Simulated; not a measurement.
**Al23FeP24 (cell with a defect): density, localisation and related maps**

Input

```
crystal:
  lattice:
    - [3.8876750244, -6.7336506654, 6.3807248229]
    - [3.8876750243, 6.7336506654, 6.3807248229]
    - [-7.7753500486, -1.0e-10, 6.3807248229]
  atoms:
    - { symbol: Fe, position: [0.3333478968, 0.1666812301, 0.5000145634], spin: 4.0 }
    - { symbol: Al, position: [0.6666812301, 0.5000145634, 0.8333478968] }
    - { symbol: Al, position: [1.45634e-05, 0.3333478968, 0.6666812301] }
    - { symbol: Al, position: [0.5000145634, 0.3333478968, 0.1666812301] }
    - { symbol: Al, position: [0.8333478968, 0.1666812301, 1.45634e-05] }
    - { symbol: Al, position: [0.1666812301, 0.5000145634, 0.3333478968] }
    - { symbol: Al, position: [0.5000145634, 0.8333478968, 0.6666812301] }
    - { symbol: Al, position: [0.8333478968, 0.6666812301, 0.5000145634] }
    - { symbol: Al, position: [0.1666812301, 1.45634e-05, 0.8333478968] }
    - { symbol: Al, position: [0.3333478968, 0.6666812301, 1.45634e-05] }
    - { symbol: Al, position: [0.6666812301, 1.45634e-05, 0.3333478968] }
    - { symbol: Al, position: [1.45634e-05, 0.8333478968, 0.1666812301] }
    - { symbol: Al, position: [0.6666812301, 0.3333478968, 0.5000145634] }
    - { symbol: Al, position: [1.45634e-05, 0.6666812301, 0.8333478968] }
    - { symbol: Al, position: [0.3333478968, 0.5000145634, 0.6666812301] }
    - { symbol: Al, position: [0.8333478968, 0.5000145634, 0.1666812301] }
    - { symbol: Al, position: [0.1666812301, 0.3333478968, 1.45634e-05] }
    - { symbol: Al, position: [0.5000145634, 0.6666812301, 0.3333478968] }
    - { symbol: Al, position: [0.8333478968, 1.45634e-05, 0.6666812301] }
    - { symbol: Al, position: [0.1666812301, 0.8333478968, 0.5000145634] }
    - { symbol: Al, position: [0.5000145634, 0.1666812301, 0.8333478968] }
    - { symbol: Al, position: [0.6666812301, 0.8333478968, 1.45634e-05] }
    - { symbol: Al, position: [1.45634e-05, 0.1666812301, 0.3333478968] }
    - { symbol: Al, position: [0.3333478968, 1.45634e-05, 0.1666812301] }
    - { symbol: P, position: [0.4583187699, 0.2916521032, 0.6249854366] }
    - { symbol: P, position: [0.7916521032, 0.6249854366, 0.9583187699] }
    - { symbol: P, position: [0.1249854366, 0.4583187699, 0.7916521032] }
    - { symbol: P, position: [0.6249854366, 0.4583187699, 0.2916521032] }
    - { symbol: P, position: [0.9583187699, 0.2916521032, 0.1249854366] }
    - { symbol: P, position: [0.2916521032, 0.6249854366, 0.4583187699] }
    - { symbol: P, position: [0.6249854366, 0.9583187699, 0.7916521032] }
    - { symbol: P, position: [0.9583187699, 0.7916521032, 0.6249854366] }
    - { symbol: P, position: [0.2916521032, 0.1249854366, 0.9583187699] }
    - { symbol: P, position: [0.4583187699, 0.7916521032, 0.1249854366] }
    - { symbol: P, position: [0.7916521032, 0.1249854366, 0.4583187699] }
    - { symbol: P, position: [0.1249854366, 0.9583187699, 0.2916521032] }
    - { symbol: P, position: [0.7916521032, 0.4583187699, 0.6249854366] }
    - { symbol: P, position: [0.1249854366, 0.7916521032, 0.9583187699] }
    - { symbol: P, position: [0.4583187699, 0.6249854366, 0.7916521032] }
    - { symbol: P, position: [0.9583187699, 0.6249854366, 0.2916521032] }
    - { symbol: P, position: [0.2916521032, 0.4583187699, 0.1249854366] }
    - { symbol: P, position: [0.6249854366, 0.7916521032, 0.4583187699] }
    - { symbol: P, position: [0.9583187699, 0.1249854366, 0.7916521032] }
    - { symbol: P, position: [0.2916521032, 0.9583187699, 0.6249854366] }
    - { symbol: P, position: [0.6249854366, 0.2916521032, 0.9583187699] }
    - { symbol: P, position: [0.7916521032, 0.9583187699, 0.1249854366] }
    - { symbol: P, position: [0.1249854366, 0.2916521032, 0.4583187699] }
    - { symbol: P, position: [0.4583187699, 0.1249854366, 0.2916521032] }
  host:
    lattice:
      - [3.8876750243, 0.0, 0.0]
      - [-1.9438375122, 3.3668253327, 0.0]
      - [0.0, 0.0, 6.3807248229]
    atoms:
      - { symbol: Al, position: [0.3333333333, 0.6666666667, 4.36903e-05] }
      - { symbol: Al, position: [0.6666666667, 0.3333333333, 0.5000436903] }
      - { symbol: P, position: [0.3333333333, 0.6666666667, 0.3749563097] }
      - { symbol: P, position: [0.6666666667, 0.3333333333, 0.8749563097] }
basis:
  ecutwfc: 420
  xc_grid: 2
kpoints:
  mp_grid: { grid: [2, 2, 2], shift: [0.0, 0.0, 0.0] }
hamiltonian:
  xc: pbe
scf:
  occupations: { method: gaussian, width: 0.01 }
output:
  forces: true
  stress: false
  eigenvalues: true
  populations: true
  charged_corrections:
    defect_position: [0.3333479, 0.16668123, 0.50001456]
    epsilon: [[10.2218, 0.0, 0.0], [0.0, 10.2218, 0.0], [0.0, 0.0, 10.9909]]
  write_density: true
  write_potential: true
  elf: true
  volumetric_format: npy
magnetization:
  spin_polarized: true
relax:
  adjacent_minimum: "off"
  f_tol: 0.025
  max_steps: 45
```

Run with:

```sh
dft run input.yaml --threads 4 --pin off --max-ram 8192MiB --backend cpu --events-out ev --progress --plain --runs-dir out
```

The fields are those of the relaxed geometry.

Spin-polarised.

Level of theory: DFT PBE, scalar-relativistic, plane waves, PAW.

The density is the valence pseudo-density of a PAW calculation; it isn't the true density close to the nuclei.

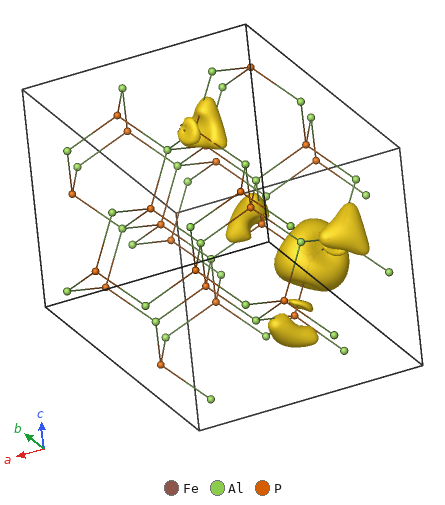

Figure 1. Isosurfaces of the spin density at +0.02 (yellow) and −0.02 e/Å³ (cyan), seen at an oblique angle. Sticks mark near contacts.

### Where is the spin, and how is it ordered?

The spin density sits on Fe: +3.3 μB in one cell of 48 atoms, with smaller moments on P (up to +0.08 μB): a single local moment. The cell of the calculation (48 atoms) carries 5.0 μB of net spin moment. Only one sign reaches the isovalue.

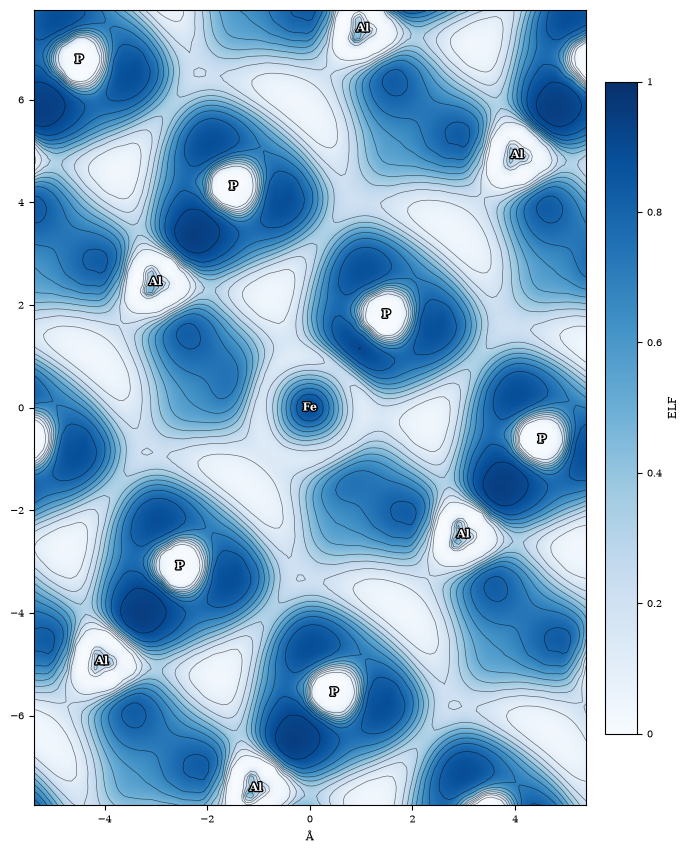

Figure 2. Electron localisation function on the (011̄) plane of the calculation cell.

### What does the map show?

The plane passes through Fe, Al and P nuclei.
Fe–P (2.34 Å): the ELF peaks at about 0.90 in the valence shell of P, 0.8 Å from its nucleus, and is about 0.60 at the midpoint.
Al–P (2.39 Å): the ELF peaks at about 0.95 between the atoms (a covalent bond).
The features right at Fe lie inside the PAW spheres, where the map follows smoothed inner orbitals and isn't to be read closely.

### Does the calculation give a band gap?

It is gapped, with a Kohn–Sham gap of 0.37 eV on the k-point mesh (the band edges may lie off the mesh, which would make the gap smaller).

Time and hardware: the PBE relaxation behind this (48 atoms in its input) took 73 s of wall time on 4 threads of Intel Xeon Platinum 8559C (Emerald Rapids), with a peak memory of 3.7 GiB. The machine was shared, so the time is rough. The program was a development build.
